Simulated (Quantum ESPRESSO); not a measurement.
# Projected density-of-states run of TaSe2 (part 1 of 3)

TaSe2 (P-3m1, 3 atoms in the cell), set up with Kohn-Sham DFT of a periodic cell, r2SCAN0, SG15 PBE 1.2 (Quantum ESPRESSO 7.5).

The structure derives from a Materials Project entry. The geometry was changed: volume scaled by 1.08.

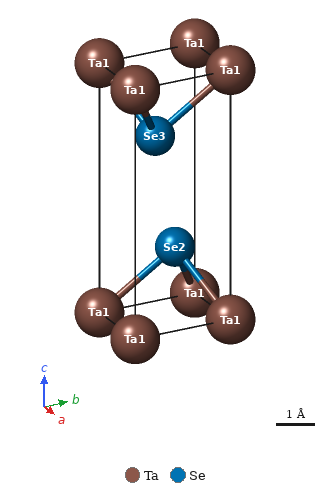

The structure as given in the input (ball-and-stick view of the cell of the calculation, seen slightly off an axis; atoms are numbered from 1 in the order of the input).

Input:
```
&CONTROL
  calculation = 'scf'
  prefix = 'pwscf'
  outdir = './tmp'
  pseudo_dir = './pseudo'
  tprnfor = .true.
  tstress = .true.
  disk_io = 'low'
/
&SYSTEM
  ibrav = 0
  nat = 3
  ntyp = 2
  ecutwfc = 75
  nbnd = 26
  input_dft = 'XC-000I-000I-000I-000I-000I-660L'
  occupations = 'smearing'
  smearing = 'fd'
  degauss = 0.00183747
  nqx1 = 2
  nqx2 = 2
  nqx3 = 1
  ecutfock = 150
/
&ELECTRONS
  conv_thr = 1d-07
  electron_maxstep = 120
  mixing_beta = 0.5
  adaptive_thr = .true.
/
ATOMIC_SPECIES
Ta   180.9479 Ta_ONCV_PBE-1.2.upf
Se    78.9710 Se_ONCV_PBE-1.2.upf
CELL_PARAMETERS angstrom
   3.6010530640    0.0000000000    0.0000000000
  -1.8005265321    3.1186034338    0.0000000000
   0.0000000000    0.0000000000    6.7710931747
ATOMIC_POSITIONS crystal
Ta     0.0000000000    0.0000000000    0.0000000000
Se     0.3333333333    0.6666666667    0.2466072700
Se     0.6666666667    0.3333333333    0.7533927300
K_POINTS automatic
4 4 2 0 0 0
```

File pp_density.in:
```
&INPUTPP
  prefix = 'pwscf'
  outdir = './tmp'
  filplot = 'density.dat'
  plot_num = 0
/
&PLOT
  nfile = 1
  filepp(1) = 'density.dat'
  iflag = 3
  output_format = 6
  fileout = 'density.cube'
/
```

File pp_potential.in:
```
&INPUTPP
  prefix = 'pwscf'
  outdir = './tmp'
  filplot = 'potential.dat'
  plot_num = 11
/
&PLOT
  nfile = 1
  filepp(1) = 'potential.dat'
  iflag = 3
  output_format = 6
  fileout = 'potential.cube'
/
```

File pp_elf.in:
```
&INPUTPP
  prefix = 'pwscf'
  outdir = './tmp'
  filplot = 'elf.dat'
  plot_num = 8
/
&PLOT
  nfile = 1
  filepp(1) = 'elf.dat'
  iflag = 3
  output_format = 6
  fileout = 'elf.cube'
/
```

File projwfc.in:
```
&PROJWFC
  prefix = 'pwscf'
  outdir = './tmp'
  filpdos = 'p'
  Emin = -5
  Emax = 20
  DeltaE = 0.05
  degauss = 0.01
  ngauss = 0
/
```

Run on 2 threads of Arm Neoverse V1, 24 GiB of memory available, shared host.

Run as:
```bash
OMP_NUM_THREADS=2 pw.x -in pw.in > pw.out
OMP_NUM_THREADS=2 pp.x -in pp_density.in > pp_density.out
OMP_NUM_THREADS=2 pp.x -in pp_potential.in > pp_potential.out
OMP_NUM_THREADS=2 pp.x -in pp_elf.in > pp_elf.out
OMP_NUM_THREADS=2 projwfc.x -in projwfc.in > projwfc.out
```

Log:
```
This program is part of the open-source Quantum ESPRESSO suite
     for quantum simulation of materials; please cite
         "P. Giannozzi et al., J. Phys.:Condens. Matter 21 395502 (2009);
         "P. Giannozzi et al., J. Phys.:Condens. Matter 29 465901 (2017);
         "P. Giannozzi et al., J. Chem. Phys. 152 154105 (2020);
          URL
     in publications or presentations arising from this work. More details at

     IMPORTANT: XC functional enforced from input :
     Exchange-correlation= XC-000I-000I-000I-000I-000I-660L
                           (   0   0   0   0   0   0 660)
     EXX-fraction              =        0.25
     Any further DFT definition will be discarded
     Please, verify this is what you really want

     Message from routine setup:
     using ibrav=0 with symmetry is DISCOURAGED, use correct ibrav instead

     EXX: q-point mesh:     2    2    1
     EXX: setup a grid of 24 q-points centered on each k-point
     (k+q)-points:
   0.0000000   0.0000000   0.0000000         1    1
   0.0000000  -0.5773503   0.0000000         5    1
   0.5000000   0.2886751   0.0000000         5    4
  -0.5000000   0.2886751   0.0000000         5    3
   0.0000000   0.0000000  -0.2659137         2    1
   0.0000000  -0.5773503  -0.2659137         6    1
   0.5000000   0.2886751  -0.2659137         6    4
  -0.5000000   0.2886751  -0.2659137         6    3
   0.0000000   0.2886751   0.0000000         3    1
  -0.0000000  -0.2886751   0.0000000         3   -1
  -0.5000000  -0.0000000   0.0000000         7    4
   0.5000000   0.0000000  -0.0000000         7   -4
   0.0000000   0.2886751  -0.2659137         4    1
   0.0000000  -0.2886751   0.2659137         4   -1
  -0.5000000  -0.0000000  -0.2659137         8    4
   0.5000000   0.0000000   0.2659137         8   -4
   0.2500000   0.4330127   0.0000000         7    1
   0.2500000  -0.1443376   0.0000000         3    3
  -0.2500000   0.1443376   0.0000000         3   -3
  -0.2500000  -0.4330127   0.0000000         7   -1
   0.2500000   0.4330127  -0.2659137         8    1
   0.2500000  -0.1443376  -0.2659137         4    3
  -0.2500000   0.1443376   0.2659137         4   -3
  -0.2500000  -0.4330127   0.2659137         8   -1

     G-vector sticks info
     --------------------
     sticks:   dense  smooth     PW     G-vecs:    dense   smooth      PW
     Sum         955     955    271                44969    44969    6871

     Using Slab Decomposition

     bravais-lattice index     =            0
     lattice parameter (alat)  =       6.8050  a.u.
     unit-cell volume          =     513.1509 (a.u.)^3
     number of atoms/cell      =            3
     number of atomic types    =            2
     number of electrons       =        39.00
     number of Kohn-Sham states=           26
     kinetic-energy cutoff     =      75.0000  Ry
     charge density cutoff     =     300.0000  Ry
     cutoff for Fock operator  =     150.0000  Ry
     scf convergence threshold =      1.0E-07
     mixing beta               =       0.5000
     number of iterations used =            8  plain     mixing
     Exchange-correlation= XC-000I-000I-000I-000I-000I-660L
                           (   0   0   0   0   0   0 660)
     EXX-fraction              =        0.25

     celldm(1)=   6.805004  celldm(2)=   0.000000  celldm(3)=   0.000000
     celldm(4)=   0.000000  celldm(5)=   0.000000  celldm(6)=   0.000000

     crystal axes: (cart. coord. in units of alat)
               a(1) = (   1.000000   0.000000   0.000000 )
               a(2) = (  -0.500000   0.866025   0.000000 )
               a(3) = (   0.000000   0.000000   1.880309 )

     reciprocal axes: (cart. coord. in units 2 pi/alat)
               b(1) = (  1.000000  0.577350 -0.000000 )
               b(2) = (  0.000000  1.154701  0.000000 )
               b(3) = (  0.000000 -0.000000  0.531827 )

     PseudoPot. # 1 for Ta read from file:
     Ta_ONCV_PBE-1.2.upf
     Pseudo is Norm-conserving, Zval = 27.0
     Generated using ONCVPSP code by D. R. Hamann
     Using radial grid of  602 points,  8 beta functions with:
                l(1) =   0
                l(2) =   0
                l(3) =   1
                l(4) =   1
                l(5) =   2
                l(6) =   2
                l(7) =   3
                l(8) =   3

     PseudoPot. # 2 for Se read from file:
     Se_ONCV_PBE-1.2.upf
     Pseudo is Norm-conserving, Zval =  6.0
     Generated using ONCVPSP code by D. R. Hamann
     Using radial grid of  602 points,  6 beta functions with:
                l(1) =   0
                l(2) =   0
                l(3) =   1
                l(4) =   1
                l(5) =   2
                l(6) =   2

     atomic species   valence    mass     pseudopotential
     Ta               27.00   180.94790     Ta( 1.00)
     Se                6.00    78.97100     Se( 1.00)

     12 Sym. Ops., with inversion, found

   Cartesian axes

     site n.     atom                  positions (alat units)
         1        Ta     tau(   1) = (   0.0000000   0.0000000   0.0000000  )
         2        Se     tau(   2) = (  -0.0000000   0.5773503   0.4636979  )
         3        Se     tau(   3) = (   0.5000000   0.2886751   1.4166113  )

     number of k points=     8  Fermi-Dirac smearing, width (Ry)=  0.0018
                       cart. coord. in units 2pi/alat
        k(    1) = (   0.0000000   0.0000000   0.0000000), wk =   0.0625000
        k(    2) = (   0.0000000   0.0000000  -0.2659137), wk =   0.0625000
        k(    3) = (   0.0000000   0.2886751   0.0000000), wk =   0.3750000
        k(    4) = (   0.0000000   0.2886751  -0.2659137), wk =   0.3750000
        k(    5) = (   0.0000000  -0.5773503   0.0000000), wk =   0.1875000
        k(    6) = (   0.0000000  -0.5773503  -0.2659137), wk =   0.1875000
        k(    7) = (   0.2500000   0.4330127   0.0000000), wk =   0.3750000
        k(    8) = (   0.2500000   0.4330127  -0.2659137), wk =   0.3750000

     Dense  grid:    44969 G-vectors     FFT dimensions: (  40,  40,  72)

     WARNING: libxc functional with ID  660 depends
      on external parameters: check the user_guide of
      QE if you need to modify them or to check their
      default values.
     EXX: ACE will be initialized later

     Initial potential from superposition of free atoms

     starting charge      38.8748, renormalised to      39.0000
     Starting wfcs are random

     Self-consistent Calculation

     iteration #  1     ecut=    75.00 Ry     beta= 0.50
     Davidson diagonalization with overlap
     ethr =  1.00E-02,  avg # of iterations = 13.2

     total energy              =    -522.07235010 Ry
     estimated scf accuracy    <      49.26747188 Ry

     iteration #  2     ecut=    75.00 Ry     beta= 0.50
     Davidson diagonalization with overlap
     ethr =  1.00E-02,  avg # of iterations =  2.0

     total energy              =    -521.14167396 Ry
     estimated scf accuracy    <      23.69241071 Ry

     iteration #  3     ecut=    75.00 Ry     beta= 0.50
     Davidson diagonalization with overlap
     ethr =  1.00E-02,  avg # of iterations =  3.2

     total energy              =    -520.65260559 Ry
     estimated scf accuracy    <      13.10940776 Ry

     iteration #  4     ecut=    75.00 Ry     beta= 0.50
     Davidson diagonalization with overlap
     ethr =  1.00E-02,  avg # of iterations =  3.6

     total energy              =    -522.48158629 Ry
     estimated scf accuracy    <       0.68015647 Ry

     iteration #  5     ecut=    75.00 Ry     beta= 0.50
     Davidson diagonalization with overlap
     ethr =  1.74E-03,  avg # of iterations =  4.0

     total energy              =    -522.51218358 Ry
     estimated scf accuracy    <       0.05852958 Ry

     iteration #  6     ecut=    75.00 Ry     beta= 0.50
     Davidson diagonalization with overlap
     ethr =  1.50E-04,  avg # of iterations =  3.2

     total energy              =    -522.52202803 Ry
     estimated scf accuracy    <       0.02576690 Ry

     iteration #  7     ecut=    75.00 Ry     beta= 0.50
     Davidson diagonalization with overlap
     ethr =  6.61E-05,  avg # of iterations =  2.0

     total energy              =    -522.52167101 Ry
     estimated scf accuracy    <       0.01058702 Ry

     iteration #  8     ecut=    75.00 Ry     beta= 0.50
     Davidson diagonalization with overlap
     ethr =  2.71E-05,  avg # of iterations =  2.0

     total energy              =    -522.52385652 Ry
     estimated scf accuracy    <       0.00251606 Ry

     iteration #  9     ecut=    75.00 Ry     beta= 0.50
     Davidson diagonalization with overlap
     ethr =  6.45E-06,  avg # of iterations =  1.5

     End of self-consistent calculation

          k = 0.0000 0.0000 0.0000 (  5603 PWs)   bands (ev):

   -55.8288 -21.9913 -21.9913 -21.9504  -5.3173  -5.2918  -5.1885  -5.1885
    -5.1652  -5.1546  -5.1546  -1.5370  -0.2159   6.6817  10.0605  10.0605
    11.7629  12.9385  12.9385  13.1461  13.4543  13.4543  16.5018  16.9679
    16.9679  17.7945

          k = 0.0000 0.0000-0.2659 (  5676 PWs)   bands (ev):

   -55.8288 -21.9913 -21.9913 -21.9504  -5.3173  -5.2918  -5.1885  -5.1885
    -5.1652  -5.1546  -5.1546  -1.3834  -0.4648   7.5262   9.8291  10.0809
    10.0809  12.8483  12.8483  13.4427  13.4427  13.8765  17.1953  17.1953
    17.9843  18.4316

          k = 0.0000 0.2887 0.0000 (  5638 PWs)   bands (ev):

   -55.8263 -22.0669 -22.0090 -21.9355  -5.3102  -5.2986  -5.1917  -5.1852
    -5.1608  -5.1584  -5.1554  -0.8429  -0.0473   7.5970   8.8016   9.3264
    10.2270  11.4336  11.5379  12.7425  14.3888  14.7602  16.7561  17.1632
    18.9531  19.4403

          k = 0.0000 0.2887-0.2659 (  5640 PWs)   bands (ev):

   -55.8263 -22.0669 -22.0090 -21.9355  -5.3102  -5.2986  -5.1917  -5.1852
    -5.1608  -5.1583  -5.1554  -0.7051  -0.2256   8.0885   8.4187   9.5397
    10.2045  10.8713  11.5652  12.7826  14.8338  14.9877  16.1640  17.0127
    18.6077  19.1911

          k = 0.0000-0.5774 0.0000 (  5626 PWs)   bands (ev):

   -55.8238 -22.1411 -22.0266 -21.9205  -5.3052  -5.3030  -5.1949  -5.1820
    -5.1620  -5.1561  -5.1560  -0.0554   0.2579   6.7627   8.5437   9.2268
     9.9544   9.9833  11.3697  12.3410  15.4121  15.7977  16.4702  17.6742
    17.7490  18.9339

          k = 0.0000-0.5774-0.2659 (  5604 PWs)   bands (ev):

   -55.8238 -22.1411 -22.0266 -21.9205  -5.3052  -5.3030  -5.1948  -5.1820
    -5.1619  -5.1561  -5.1560  -0.1128   0.3305   6.7181   8.1515   9.2710
     9.8933  10.8313  11.5517  12.0581  15.4112  15.7972  16.7470  16.8743
    17.2188  18.6264

          k = 0.2500 0.4330 0.0000 (  5639 PWs)   bands (ev):

   -55.8238 -22.1127 -22.0555 -21.9206  -5.3053  -5.3030  -5.1914  -5.1854
    -5.1606  -5.1577  -5.1564   0.0242   0.1547   7.6676   8.3699   9.1056
     9.3234   9.6931  10.4906  14.0152  14.5593  15.5849  16.0728  17.7703
    17.9538  19.9438

          k = 0.2500 0.4330-0.2659 (  5604 PWs)   bands (ev):

   -55.8238 -22.1127 -22.0555 -21.9206  -5.3053  -5.3030  -5.1913  -5.1854
    -5.1605  -5.1577  -5.1564   0.0756   0.1034   7.6217   8.0994   9.3413
     9.6040   9.8063  10.3776  13.9312  13.9693  15.5987  16.4393  17.6695
    18.9078  19.8601

     the Fermi energy is    12.8972 ev

!    total energy              =    -522.52418498 Ry
     estimated scf accuracy    <       0.00007519 Ry
     smearing contrib. (-TS)   =      -0.00023657 Ry
     internal energy E=F+TS    =    -522.52394841 Ry

     convergence has been achieved in   9 iterations

     Using ACE for calculation of exact exchange

     EXX grid:    15859 G-vectors     FFT dimensions: (  27,  27,  50)
     ACE projected onto    26 (nbndproj) and applied to    26 (nbnd) bands

     EXX: now go back to refine exchange calculation

     Self-consistent Calculation

     iteration #  1     ecut=    75.00 Ry     beta= 0.50
     Davidson diagonalization with overlap
     ethr =  6.45E-06,  avg # of iterations =  5.4

     total energy              =    -532.27875407 Ry
     estimated scf accuracy    <       1.01588253 Ry

     iteration #  2     ecut=    75.00 Ry     beta= 0.50
     Davidson diagonalization with overlap
     ethr =  2.60E-03,  avg # of iterations =  2.0

     total energy              =    -532.30211250 Ry
     estimated scf accuracy    <       0.77908174 Ry

     iteration #  3     ecut=    75.00 Ry     beta= 0.50
     Davidson diagonalization with overlap
     ethr =  2.00E-03,  avg # of iterations =  2.0

     total energy              =    -532.42927554 Ry
     estimated scf accuracy    <       0.03973331 Ry

     iteration #  4     ecut=    75.00 Ry     beta= 0.50
     Davidson diagonalization with overlap
     ethr =  1.02E-04,  avg # of iterations =  2.0

     total energy              =    -532.43556700 Ry
     estimated scf accuracy    <       0.00112369 Ry

     iteration #  5     ecut=    75.00 Ry     beta= 0.50
     Davidson diagonalization with overlap
     ethr =  2.88E-06,  avg # of iterations =  2.0

     End of self-consistent calculation

          k = 0.0000 0.0000 0.0000 (  5603 PWs)   bands (ev):

   -64.5799 -29.3745 -29.3714 -29.3714 -10.8869 -10.8393 -10.7771 -10.7771
   -10.7321 -10.7238 -10.7238  -6.3135  -5.0397   3.0216   6.1814   6.1814
     8.1048  10.4105  10.4105  10.7349  10.8866  10.8867  14.5964  14.5964
    15.3441  16.6357

          k = 0.0000 0.0000-0.2659 (  5676 PWs)   bands (ev):

   -64.5781 -29.3748 -29.3748 -29.3670 -10.8929 -10.8444 -10.7740 -10.7740
   -10.7304 -10.7205 -10.7205  -6.2159  -5.3433   3.8210   6.0598   6.0598
     6.3016   9.3296   9.3296  10.8716  10.8716  11.3471  14.6720  14.6720
    16.8565  17.2538

          k = 0.0000 0.2887 0.0000 (  5638 PWs)   bands (ev):
```

Cost: the Quantum ESPRESSO run behind this (3 atoms in its input) lasted 6.4 min of wall time on 2 threads of Arm Neoverse V1. The machine was shared with other jobs.
